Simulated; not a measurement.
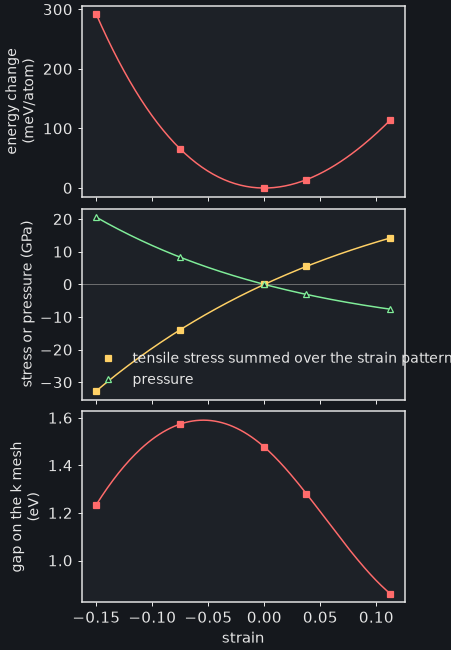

Calculation: homogeneous strain of a crystal along one Voigt pattern with engineering shear, fractional coordinates fixed, by plane-wave density functional theory with PAW datasets, free energies less that of the undisturbed cell, pressure positive in compression; scalar-relativistic. Level: r2SCAN, no spin polarisation.

wave cutoff 500 eV; k mesh 6×8×4; occupations Gaussian; smearing width 0.05 eV; k shift (0, 0, 0) (mesh steps); start relaxed; strain pattern (0, 0, 1, 0, 0, 0) (xx yy zz yz xz xy with engineering shear).

Starting cell:
```yaml
crystal:
  lattice:
    - [5.14253, 0.00000, 0.00337]
    - [0.00000, 3.60870, 0.00000]
    - [-1.20192, 0.00000, 9.14743]
  atoms:
    - { symbol: Hf, position: [0.28504, 0.75000, 0.65079] }
    - { symbol: Hf, position: [0.71496, 0.25000, 0.34921] }
    - { symbol: S, position: [0.87704, 0.75000, 0.17922] }
    - { symbol: S, position: [0.12296, 0.25000, 0.82078] }
    - { symbol: S, position: [0.23796, 0.25000, 0.44837] }
    - { symbol: S, position: [0.76204, 0.75000, 0.55163] }
    - { symbol: S, position: [0.52686, 0.25000, 0.82055] }
    - { symbol: S, position: [0.47314, 0.75000, 0.17945] }
```

Caption: Energy change, tensile stress summed over the strain pattern, pressure and gap on the k mesh against strain for HfS₃, space group P2_1/m (No. 11).

The energy rises on both sides of the starting structure, which is therefore the lowest of these points. The energy change is 292 meV/atom at strain −0.1500 and 114 meV/atom at 0.1125; the lowest computed point is at strain 0.0000 (0 meV/atom), and no other minimum shows among the points. The tensile stress summed over the strain pattern rises from −32.6 GPa at strain −0.1500 to 14.2 GPa at 0.1125, and changes sign near 0.000. The pressure falls from 20.5 GPa at strain −0.1500 to −7.6 GPa at 0.1125, and changes sign near 0.000. The gap on the k mesh stays open and runs from 1.235 eV at strain −0.1500 to 0.860 eV at 0.1125, with its largest value, 1.574 eV, at −0.0750.

Run times: 5 of the runs behind this (r2SCAN single point; inputs of 8 atoms) took 64 to 94 s of wall time each (median 78 s), on 2 threads of Intel Xeon at 2.5 GHz (Skylake/Cascade Lake). Launch command: `dft run input.yaml --threads 2 --pin off --max-ram 5120MiB --backend cpu --events-out ev --progress --plain --runs-dir out`. The hosts were shared, and the program was a development build.
